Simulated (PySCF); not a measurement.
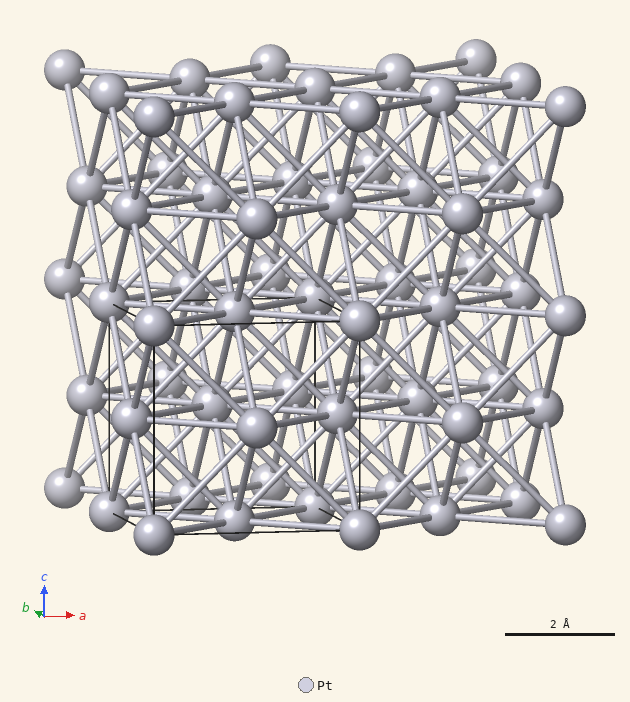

The structure as given in the input (ball-and-stick view of the cell 4 times as large as that of the calculation, set on its symmetry axes, repeated 2 × 2 × 2, seen slightly off an axis). An atom can appear more than once, as a periodic image.

**Pt: single-point calculation**

System: Pt (Fm-3m, 1 atom in the cell).
Method: Kohn-Sham DFT of a periodic cell in Gaussian orbitals, LDA, DZVP-MOLOPT-SR/GTH-PBE, no spin polarisation (PySCF 2.14.0).

The structure derives from an entry of the Crystallography Open Database. Its volume is 0.96 times that of the source entry. It belongs to a series of runs on one base structure; here: volume scaled by 0.96.

What the program printed
```
Discarded 0 diffused primitive functions, 0 contracted functions

PySCF version 2.14.0

[INPUT] verbose = 4
[INPUT] num. atoms = 1
[INPUT] num. electrons = 18
[INPUT] charge = 0
[INPUT] spin (= nelec alpha-beta = 2S) = 0
[INPUT] symmetry False subgroup None
[INPUT] Mole.unit = angstrom
[INPUT] Symbol           X                Y                Z      unit          X                Y                Z       unit  Magmom
[INPUT]  1 Pt     0.000000000000   0.000000000000   0.000000000000 AA    0.000000000000   0.000000000000   0.000000000000 Bohr   0.0

nuclear repulsion = -101.59365140365
number of shells = 4
number of NR pGTOs = 96
number of NR cGTOs = 26
basis = DZVP-MOLOPT-SR-GTH-q18
ecp = {}
lattice vectors  a1 [0.000000000, 3.655482630, 3.655482630]
                 a2 [3.655482630, 0.000000000, 3.655482630]
                 a3 [3.655482630, 3.655482630, 0.000000000]
dimension = 3
low_dim_ft_type = None
Cell volume = 97.6932
exp_to_discard = 0.02
rcut = 25.73945711839878 (nimgs = [7 7 7])
precision = 1e-08
pseudo = GTH-PBE-q18
ke_cutoff = 108
    = [27 27 27] mesh (19683 PWs)
Create scanner for <class 'pyscf.pbc.scf.smearing.SmearingKRKS'>
Set new lattice vectors
[[0.        1.9343981 1.9343981]
 [1.9343981 0.        1.9343981]
 [1.9343981 1.9343981 0.       ]]
New geometry
   1 Pt     0.000000000000   0.000000000000   0.000000000000 AA    0.000000000000   0.000000000000   0.000000000000 Bohr
Discarded 0 diffused primitive functions, 0 contracted functions

******** <class 'pyscf.scf.hf.SmearingKRKS_Scanner'> ********
method = SmearingKRKS_Scanner
initial guess = minao
damping factor = 0
level_shift factor = 0
DIIS = <class 'pyscf.scf.diis.CDIIS'>
diis_start_cycle = 1
diis_space = 8
diis_damp = 0
SCF conv_tol = 1e-07
SCF conv_tol_grad = None
SCF max_cycles = 60
direct_scf = True
direct_scf_tol = 1e-13

******** PBC SCF flags ********
N kpts = 64
Exchange divergence treatment (exxdiv) = ewald
    madelung (= occupied orbital energy shift) = 0.15678032624020233
    Total energy shift due to Ewald probe charge = -1/2 * Nelec*madelung = -1.41102293616
Smearing method = fermi
DF object = <pyscf.pbc.df.fft.FFTDF object>
XC functionals = LDA_X,LDA_C_PW
small_rho_cutoff = 0
Uniform grid, mesh = [27 27 27]
Set gradient conv threshold to 0.000316228
nelec by numeric integration = 18.00000003596542
init E= -117.511196630375
    sigma = 0.00183747  Optimized mu = 0.884881939738  entropy = 0.499321709185
nelec by numeric integration = 18.000000000000053
    Total E(T) = -120.010230795948  Free energy = -120.011148284609  E0 = -120.010689540278
cycle= 1 E= -120.010230795948  delta_E= -2.5  |g|= 2.31  |ddm|= 34.9
    sigma = 0.00183747  Optimized mu = 0.983789926428  entropy = 0.551330351082
nelec by numeric integration = 18.0
    Total E(T) = -119.999773487733  Free energy = -120.000786540713  E0 = -120.000280014223
cycle= 2 E= -119.999773487733  delta_E= 0.0105  |g|= 2.26  |ddm|= 18.4
    sigma = 0.00183747  Optimized mu = 0.915211020061  entropy = 0.493146409706
nelec by numeric integration = 18.000000000000025
    Total E(T) = -120.049891781939  Free energy = -120.050797923673  E0 = -120.050344852806
cycle= 3 E= -120.049891781939  delta_E= -0.0501  |g|= 0.233  |ddm|= 10.5
    sigma = 0.00183747  Optimized mu = 0.922961184084  entropy = 0.491277065858
nelec by numeric integration = 18.000000000000036
    Total E(T) = -120.050473370073  Free energy = -120.051376076943  E0 = -120.050924723508
cycle= 4 E= -120.050473370073  delta_E= -0.000582  |g|= 0.0131  |ddm|= 0.927
    sigma = 0.00183747  Optimized mu = 0.923368546068  entropy = 0.491296550738
nelec by numeric integration = 18.00000000000003
    Total E(T) = -120.050475174746  Free energy = -120.051377917419  E0 = -120.050926546083
cycle= 5 E= -120.050475174746  delta_E= -1.8e-06  |g|= 2.52e-05  |ddm|= 0.0548
    sigma = 0.00183747  Optimized mu = 0.923368858809  entropy = 0.491290997425
nelec by numeric integration = 18.000000000000025
    Total E(T) = -120.050475184956  Free energy = -120.051377917425  E0 = -120.050926551191
cycle= 6 E= -120.050475184956  delta_E= -1.02e-08  |g|= 1.1e-06  |ddm|= 0.000166
    sigma = 0.00183747  Optimized mu = 0.923368927307  entropy = 0.491291061405
nelec by numeric integration = 18.00000000000003
    Total E(T) = -120.050475184839  Free energy = -120.051377917425  E0 = -120.050926551132
Extra cycle  E= -120.050475184839  delta_E= 1.18e-10  |g|= 1.12e-06  |ddm|= 9.58e-06
converged SCF energy = -120.050475184839
ASE energy = -3266.73982214 eV
levels (eV)
k  0.0000  0.0000  0.0000   -73.316 -27.984 -27.984 -27.984 13.909 20.714 20.714 20.714 23.131 23.131 43.486 47.599 47.599 47.599
k -0.0000 -0.0000  0.2500   -73.299 -28.259 -28.024 -28.024 16.034 20.290 21.131 21.131 23.297 23.297 39.459 47.240 49.493 49.493
k -0.0000 -0.0000  0.5000   -73.286 -28.527 -28.063 -28.063 16.898 20.668 20.668 23.904 24.941 24.941 30.974 45.619 45.619 47.730
k -0.0000 -0.0000  0.7500   -73.299 -28.259 -28.024 -28.024 16.034 20.290 21.131 21.131 23.297 23.297 39.459 47.240 49.493 49.493
k  0.0000  0.2500  0.0000   -73.299 -28.259 -28.024 -28.024 16.034 20.290 21.131 21.131 23.297 23.297 39.459 47.240 49.493 49.493
k  0.0000  0.2500  0.2500   -73.293 -28.248 -28.087 -28.087 16.777 18.980 21.558 22.504 22.504 23.971 42.912 42.912 44.505 45.467
k -0.0000  0.2500  0.5000   -73.277 -28.436 -28.205 -28.126 18.040 19.283 20.927 22.467 25.080 27.916 32.594 39.655 41.226 47.284
k -0.0000  0.2500  0.7500   -73.283 -28.375 -28.217 -28.063 18.465 19.766 20.213 22.085 22.952 26.801 36.360 38.232 46.249 47.315
k  0.0000  0.5000  0.0000   -73.286 -28.527 -28.063 -28.063 16.898 20.668 20.668 23.904 24.941 24.941 30.974 45.619 45.619 47.730
k  0.0000  0.5000  0.2500   -73.277 -28.436 -28.205 -28.126 18.040 19.283 20.927 22.467 25.080 27.916 32.594 39.655 41.226 47.284
k  0.0000  0.5000  0.5000   -73.271 -28.498 -28.189 -28.189 17.191 17.646 24.935 25.420 25.420 26.226 34.230 37.130 37.130 49.596
k -0.0000  0.5000  0.7500   -73.277 -28.436 -28.205 -28.126 18.040 19.283 20.927 22.467 25.080 27.916 32.594 39.655 41.226 47.284
k  0.0000  0.7500  0.0000   -73.299 -28.259 -28.024 -28.024 16.034 20.290 21.131 21.131 23.297 23.297 39.459 47.240 49.493 49.493
k  0.0000  0.7500  0.2500   -73.283 -28.375 -28.217 -28.063 18.465 19.766 20.213 22.085 22.952 26.801 36.360 38.232 46.249 47.315
k  0.0000  0.7500  0.5000   -73.277 -28.436 -28.205 -28.126 18.040 19.283 20.927 22.467 25.080 27.916 32.594 39.655 41.226 47.284
k  0.0000  0.7500  0.7500   -73.293 -28.248 -28.087 -28.087 16.777 18.980 21.558 22.504 22.504 23.971 42.912 42.912 44.505 45.467
k  0.2500  0.0000  0.0000   -73.299 -28.259 -28.024 -28.024 16.034 20.290 21.131 21.131 23.297 23.297 39.459 47.240 49.493 49.493
k  0.2500  0.0000  0.2500   -73.293 -28.248 -28.087 -28.087 16.777 18.980 21.558 22.504 22.504 23.971 42.912 42.912 44.505 45.467
k  0.2500 -0.0000  0.5000   -73.277 -28.436 -28.205 -28.126 18.040 19.283 20.927 22.467 25.080 27.916 32.594 39.655 41.226 47.284
k  0.2500 -0.0000  0.7500   -73.283 -28.375 -28.217 -28.063 18.465 19.766 20.213 22.085 22.952 26.801 36.360 38.232 46.249 47.315
k  0.2500  0.2500  0.0000   -73.293 -28.248 -28.087 -28.087 16.777 18.980 21.558 22.504 22.504 23.971 42.912 42.912 44.505 45.467
k  0.2500  0.2500  0.2500   -73.299 -28.259 -28.024 -28.024 16.034 20.290 21.131 21.131 23.297 23.297 39.459 47.240 49.493 49.493
k  0.2500  0.2500  0.5000   -73.283 -28.375 -28.217 -28.063 18.465 19.766 20.213 22.085 22.952 26.801 36.360 38.232 46.249 47.315
k  0.2500  0.2500  0.7500   -73.277 -28.436 -28.205 -28.126 18.040 19.283 20.927 22.467 25.080 27.916 32.594 39.655 41.226 47.284
k  0.2500  0.5000  0.0000   -73.277 -28.436 -28.205 -28.126 18.040 19.283 20.927 22.467 25.080 27.916 32.594 39.655 41.226 47.284
k  0.2500  0.5000  0.2500   -73.283 -28.375 -28.217 -28.063 18.465 19.766 20.213 22.085 22.952 26.801 36.360 38.232 46.249 47.315
k  0.2500  0.5000  0.5000   -73.277 -28.436 -28.205 -28.126 18.040 19.283 20.927 22.467 25.080 27.916 32.594 39.655 41.226 47.284
k  0.2500  0.5000  0.7500   -73.270 -28.345 -28.345 -28.193 18.692 19.850 19.850 22.667 25.423 32.183 33.241 33.241 37.297 53.334
k  0.2500  0.7500  0.0000   -73.283 -28.375 -28.217 -28.063 18.465 19.766 20.213 22.085 22.952 26.801 36.360 38.232 46.249 47.315
k  0.2500  0.7500  0.2500   -73.277 -28.436 -28.205 -28.126 18.040 19.283 20.927 22.467 25.080 27.916 32.594 39.655 41.226 47.284
k  0.2500  0.7500  0.5000   -73.270 -28.345 -28.345 -28.193 18.692 19.850 19.850 22.667 25.423 32.183 33.241 33.241 37.297 53.334
k  0.2500  0.7500  0.7500   -73.277 -28.436 -28.205 -28.126 18.040 19.283 20.927 22.467 25.080 27.916 32.594 39.655 41.226 47.284
k  0.5000  0.0000  0.0000   -73.286 -28.527 -28.063 -28.063 16.898 20.668 20.668 23.904 24.941 24.941 30.974 45.619 45.619 47.730
k  0.5000  0.0000  0.2500   -73.277 -28.436 -28.205 -28.126 18.040 19.283 20.927 22.467 25.080 27.916 32.594 39.655 41.226 47.284
k  0.5000  0.0000  0.5000   -73.271 -28.498 -28.189 -28.189 17.191 17.646 24.935 25.420 25.420 26.226 34.230 37.130 37.130 49.596
k  0.5000 -0.0000  0.7500   -73.277 -28.436 -28.205 -28.126 18.040 19.283 20.927 22.467 25.080 27.916 32.594 39.655 41.226 47.284
k  0.5000  0.2500  0.0000   -73.277 -28.436 -28.205 -28.126 18.040 19.283 20.927 22.467 25.080 27.916 32.594 39.655 41.226 47.284
k  0.5000  0.2500  0.2500   -73.283 -28.375 -28.217 -28.063 18.465 19.766 20.213 22.085 22.952 26.801 36.360 38.232 46.249 47.315
k  0.5000  0.2500  0.5000   -73.277 -28.436 -28.205 -28.126 18.040 19.283 20.927 22.467 25.080 27.916 32.594 39.655 41.226 47.284
k  0.5000  0.2500  0.7500   -73.270 -28.345 -28.345 -28.193 18.692 19.850 19.850 22.667 25.423 32.183 33.241 33.241 37.297 53.334
Mulliken charges [-0.]
```

This output came from the following input.

Input
```python
import json
import numpy as np
from pyscf.pbc import gto, scf, dft, df
from pyscf.pbc.tools import pyscf_ase
from ase.io import read

atoms = read('Pt.xyz')
cell = pyscf_ase.cell_from_ase(atoms)
cell.basis = 'DZVP-MOLOPT-SR-GTH-q18'
cell.pseudo = 'GTH-PBE-q18'
cell.ke_cutoff = 108  # hartree
cell.exp_to_discard = 0.02
cell.precision = 1e-08
cell.max_memory = 5880  # MB
cell.verbose = 4
cell.build()

res = {}
kpts = cell.make_kpts([4, 4, 4])
mf = dft.KRKS(cell, kpts, xc='LDA_X,LDA_C_PW')
mf = mf.multigrid_numint()
mf = mf.smearing(sigma=0.00183747, method='fermi')  # hartree
mf.conv_tol = 1e-07
mf.max_cycle = 60

atoms.calc = pyscf_ase.PySCF(method=mf)
print('ASE energy = %.8f eV' % atoms.get_potential_energy())
mf = atoms.calc.method_scan
res.update(converged=bool(mf.converged), e_tot=mf.e_tot, nelec=cell.nelectron, nao=cell.nao, mesh=list(map(int, cell.mesh)), a=cell.lattice_vectors().tolist(), coords=cell.atom_coords().tolist(),
           mo_energy=[np.real(x).tolist() for x in mf.mo_energy], mo_occ=[np.real(x).tolist() for x in mf.mo_occ])
res.update(e_free=mf.e_free, e_zero=mf.e_zero)
res.update(kpts=cell.get_scaled_kpts(kpts).tolist())
res['parts'] = {k: float(np.real(v)) for k, v in mf.scf_summary.items() if np.isscalar(v)}
json.dump(res, open('results.json', 'w'))
if not mf.converged:
    raise SystemExit('SCF not converged')

print('levels (eV)')
for i, kp in enumerate(res['kpts'][:40]):
    print('k %7.4f %7.4f %7.4f  ' % tuple(kp), ' '.join('%.3f' % (x * 27.211386) for x in res['mo_energy'][i][:14]))

# Mulliken populations
dm, s = np.asarray(mf.make_rdm1()), np.asarray(mf.get_ovlp())
sites = cell.aoslice_by_atom()[:, 2:]
tot = np.einsum('kij,kji->i', dm, s).real / len(kpts)
res['mulliken'] = [cell.atom_charge(i) - tot[a0:a1].sum() for i, (a0, a1) in enumerate(sites)]
print('Mulliken charges', np.round(res['mulliken'], 5))
res['done'] = True
json.dump(res, open('results.json', 'w'))
```

File Pt.xyz
```
1
Lattice="0.0000000000 1.9343981026 1.9343981026 1.9343981026 0.0000000000 1.9343981026 1.9343981026 1.9343981026 0.0000000000" Properties=species:S:1:pos:R:3 pbc="T T T"
Pt     0.0000000000      0.0000000000      0.0000000000
```

Run as:
```bash
OMP_NUM_THREADS=4 python -u run.py > log
```

Summary

| quantity | value |
| --- | --- |
| outcome | converged |
| space group (tolerance 0.01 Å) | Fm-3m (225) |
| electrons treated | 18 |
| free energy | −3266.7644 eV |
| total energy | −3266.7398 eV |
| Fermi energy | 25.126 eV |
| gap on the k-point mesh | none (metallic) |
| hardware | 4 threads of Arm Neoverse V1, 24 GiB of memory available, shared host |
| wall time | 33 s (CPU time 2 min) |
| peak memory | 0.65 GiB |

Points of doubt noted for this run: coarse mesh. Spin–orbit coupling is left out, which matters for Pt. The k-point mesh is coarse for a cell of this size, so the results may not be converged.
